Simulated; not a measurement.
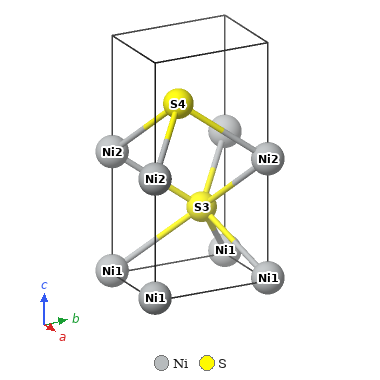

The system is NiS (P6_3/mmc, No. 194; 4 atoms in the cell); the picture shows the reference structure. The energy is mapped over volume and a fixed ferromagnetic moment. First axis: volume per atom. Second axis: total spin moment of the cell, held fixed. Nothing is relaxed (shape and fractional coordinates fixed). The grid has 7 × 9 points. Points are written as (first, second). All energies are given in meV/atom relative to the lowest grid point. The moment is held fixed and parallel; antiferromagnetic orders weren't tried. These are results of DFT PBE, scalar-relativistic, plane waves, PAW, not measurements. Settings: cutoff 520 eV, k-mesh 15×15×8 in the order of the run's cell vectors, gaussian smearing 0.15 eV.

Its coordinates:

```yaml
crystal:
  lattice:
    - [3.45032, 0.00000, 0.00000]
    - [-1.72516, 2.98806, 0.00000]
    - [0.00000, 0.00000, 5.19051]
  atoms:
    - { symbol: Ni, position: [0.00000, 0.00000, 0.01250] }
    - { symbol: Ni, position: [0.00000, 0.00000, 0.51250] }
    - { symbol: S, position: [0.33333, 0.66667, 0.26250] }
    - { symbol: S, position: [0.66667, 0.33333, 0.76250] }
```

Range: volume per atom from 11.77 to 14.98 Å³; total spin moment of the cell, held fixed from 0.00 to 2.00 μB.

### What landscape does the calculation give?

The lowest grid point is at (13.38 Å³, 0.00 μB). It lies on the edge of the map, which is a mirror line here (the non-magnetic state). The highest grid point, (11.77 Å³, 2.00 μB), lies 204 meV/atom above the lowest.

```
second ↓, first →  11.77  12.31  12.84  13.38  13.91  14.45  14.98
             2.00    204    132     90     71     71     87    114
             1.75    181    112     72     55     57     74    103
             1.50    162     94     56     41     45     63     93
             1.25    145     79     43     29     34     54     85
             1.00    131     67     31     19     25     46     78
             0.75    120     56     22     11     18     39     73
             0.50    112     49     15      5     12     35     69
             0.25    107     44     11      1      9     32     66
             0.00    105     43     10      0      8     31     66
```

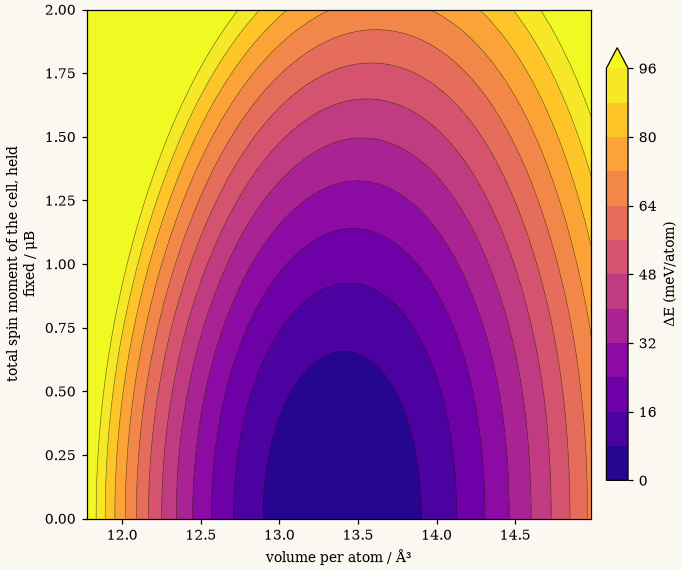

The picture shows filled contours, one colour for all values above the top of the scale. Between grid points the surface is interpolated.

The whole map (63 points run) took 14 min on 4 threads of Arm Neoverse V1 (shared host).
